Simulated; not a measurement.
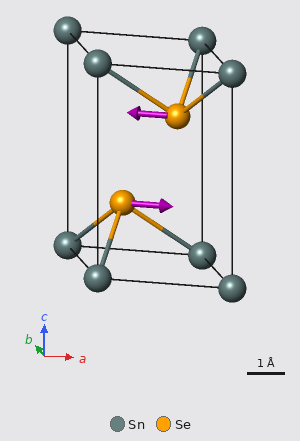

One vibrational mode of crystalline SnSe$_{2}$ at the zone centre. The purple arrows give the relative displacements of the atoms. A ball-and-stick model of the cell of the calculation, seen slightly off an axis.

Theory: DFT PBE+D3(BJ), scalar-relativistic, plane waves, PAW.

Input file:
```yaml
crystal:
  lattice:
    - [3.8390485965, 0.0, 0.0]
    - [-1.9195242983, 3.324713611, 0.0]
    - [0.0, 0.0, 6.0116311009]
  atoms:
    - { symbol: Sn, position: [0.0, 0.0, 0.0] }
    - { symbol: Se, position: [0.3333333333, 0.6666666667, 0.2651529964] }
    - { symbol: Se, position: [0.6666666667, 0.3333333333, 0.7348470036] }
basis:
  ecutwfc: 420
kpoints:
  mp_grid: { grid: [12, 12, 6] }
hamiltonian:
  xc: pbe
  dispersion: d3bj
scf:
  occupations: { method: gaussian, width: 0.03 }
output:
  eigenvalues: true
phonons:
  method: fd
  supercell: [1, 1, 1]
  amplitude: 0.02
  eigenvectors: true
  dielectric: false
```

Command:
```bash
dft run input.yaml --threads 2 --pin off --max-ram 5120MiB --backend cpu --events-out ev --progress --plain --runs-dir out
```

Frequencies are those without the non-analytic (LO–TO) term.

Q: Describe the mode and give its frequency.

A: This is the E_g mode (doubly degenerate; one member of the set is drawn) at 3.69 THz, the lowest optical level, Raman-active by symmetry. The Sn atoms stay at rest; atoms of one kind move against one another, with no net shift of their sublattice.

A run of the PBE+D3(BJ) phonon calculation behind this took 33 s (wall time) on 2 threads of Intel Xeon 6975P-C (Granite Rapids), with a peak memory of 0.77 GiB. The host was shared, so the time is rough. The program was a development build.
